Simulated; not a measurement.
System: TlGaSe2.

Space group I4/mcm; not relaxed (largest force 0.5 eV/Å); the calculation finds a residual pressure of about 2 GPa at this fixed cell.

```
CELL_PARAMETERS angstrom
8.05300 0.00000 0.00000
0.00000 8.05300 0.00000
0.00000 0.00000 6.41700
ATOMIC_POSITIONS crystal
Tl 0.00000 0.00000 0.25000
Tl 0.50000 0.50000 0.75000
Tl 0.50000 0.50000 0.25000
Tl 0.00000 0.00000 0.75000
Ga 0.00000 0.50000 0.25000
Ga 0.50000 0.00000 0.75000
Ga 0.50000 0.00000 0.25000
Ga 0.00000 0.50000 0.75000
Se 0.15700 0.65700 0.00000
Se 0.65700 0.15700 0.50000
Se 0.34300 0.15700 0.00000
Se 0.84300 0.65700 0.50000
Se 0.84300 0.34300 0.00000
Se 0.34300 0.84300 0.50000
Se 0.65700 0.84300 0.00000
Se 0.15700 0.34300 0.50000
```

Level of theory: DFT r2SCAN, scalar-relativistic, plane waves, PAW.

Predict the deformation density (crystal less neutral atoms): where will charge gather?

Answer. Ga–Se (2.40 Å): Δρ is +0.13 e/Å³ at the midpoint, where it peaks: bond charge of a polar bond.
- Tl–Tl (3.21 Å): Δρ is about zero at the midpoint.
- Over the whole cell, outside the masked cores, the largest gain, 0.13 e/Å³, lies 1.1 Å from a selenium nucleus and 1.3 Å from a gallium one, and the largest loss lies at the edge of the masked core of Ga.
- In all about 0.22 e an atom is rearranged against the free atoms.
- Bader charges: Tl +0.59, Ga +1.09 and Se −0.84 e.

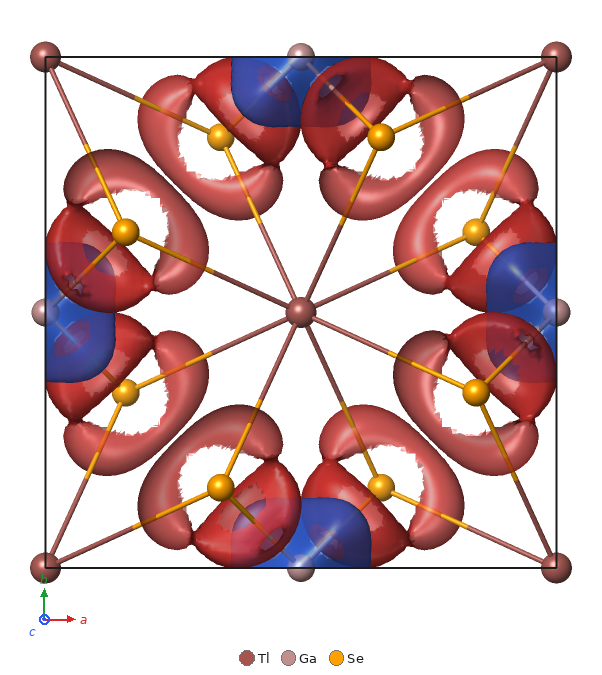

Computed deformation density: red surfaces at +0.03 and blue ones at −0.03 e/Å³, in the conventional cell seen along the c axis (the regions close to the nuclei are left out).

Cores are masked to 0.9 Å (Tl), 0.8 Å (Ga) and 0.8 Å (Se).

Core electrons are frozen (PAW), so the fields are smoothed inside the atomic spheres.

Timing: the run behind this (8 atoms in its input) took 2 min of wall time on 2 threads of Arm Neoverse N1, with a peak memory of 1.2 GiB. The command was `dft run input.yaml --threads 2 --pin off --max-ram 4096MiB --backend cpu --events-out ev --progress --plain --runs-dir out`. The host was shared, so the time is rough. The program was a development build.
